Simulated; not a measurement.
System: AlNi.

Input file:

```
crystal:
  lattice:
    - [2.85971129, 0.0, 0.0]
    - [0.0, 2.85971129, 0.0]
    - [0.0, 0.0, 2.85971129]
  atoms:
    - { symbol: Al, position: [0.5, 0.5, 0.5] }
    - { symbol: Ni, position: [0.0, 0.0, 0.0] }
basis:
  ecutwfc: 420
kpoints:
  mp_grid: { grid: [14, 14, 14] }
hamiltonian:
  xc: pbesol
scf:
  occupations: { method: gaussian, width: 0.1 }
output:
  forces: true
  stress: true
  eigenvalues: true
  write_density: true
  write_potential: true
  elf: true
  volumetric_format: npy
relax:
  adjacent_minimum: "off"
  f_tol: 0.005
  max_steps: 80
  cell: { stress_tol: 0.05 }
```

Launched as:

```sh
dft run input.yaml --threads 1 --pin off --max-ram 2560MiB --backend cpu --events-out ev --progress --plain --runs-dir out
```

Below, planes, directions and counts refer to the conventional cell (a = 2.86 Å, b = 2.86 Å, c = 2.86 Å, α = 90.00°, β = 90.00°, γ = 90.00°).

Space group Pm-3m; a cell that goes back to a database of computed crystals (as listed there, or changed since), not necessarily the ambient phase; computed without spin polarisation.

Method: DFT PBEsol, scalar-relativistic, plane waves, PAW.

Predict the valence pseudo-density and electron localisation function between the atoms.

Al–Ni (2.48 Å): the density is about 0.31 e/Å³ at the midpoint; the ELF is about 0.40 at the midpoint.

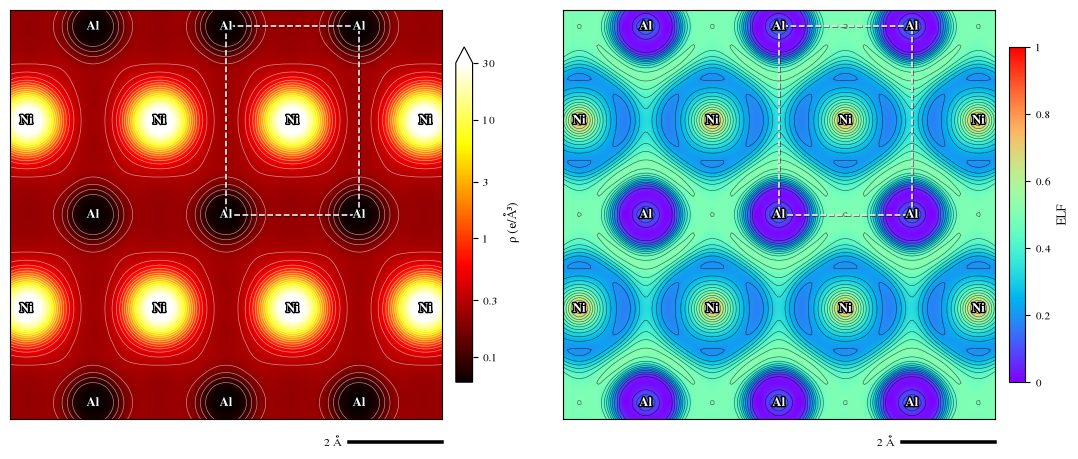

Computed valence pseudo-density and electron localisation function on the (011) plane of the conventional cell, in this order. 

The density is the valence pseudo-density of a PAW calculation; it isn't the true density close to the nuclei.

Time and hardware: a run of the PBEsol cell relaxation behind this (2 atoms in its input) took 11 s on one thread of Arm Neoverse V1, with a peak memory of 0.34 GiB. The host was shared, so the time is rough. The program was a development build.
